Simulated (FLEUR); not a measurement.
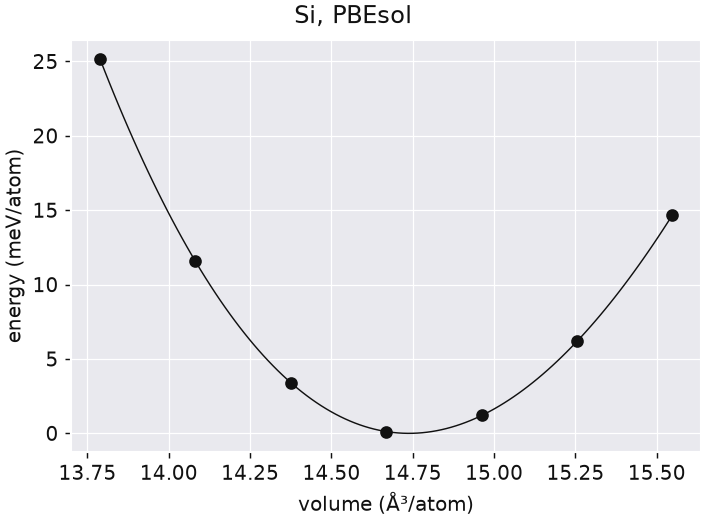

The plot gives the computed energy against volume for Si, space group P6/mmm (No. 191).

Cell as given: a = 2.621 Å, b = 2.621 Å, c = 2.466 Å, α = 90.00°, β = 90.00°, γ = 120.00°; 1 atom.

Computed with FLEUR MaX-R8.1 (later development tree): all-electron LAPW DFT, no spin polarisation; energies at scaled volumes of the given cell, shape and fractions fixed, counted from the fit's minimum, third-order Birch-Murnaghan fit. Level: PBEsol.

k mesh 12×12×11; occupations Fermi–Dirac; smearing width 0.05 eV; potentials all electron; program settings basis FLAPW, kmax 4.64 1/bohr.

The numbers behind the figure:

| volume (Å³/atom) | energy (meV/atom) |
| --- | --- |
| 13.79 | 25.19 |
| 14.08 | 11.59 |
| 14.37 | 3.41 |
| 14.67 | 0.12 |
| 14.96 | 1.20 |
| 15.25 | 6.19 |
| 15.55 | 14.68 |

Caveats: the atomic fractions, and in a volume scan the shape, are frozen while scaling, which makes layered, chain and framework solids too stiff.
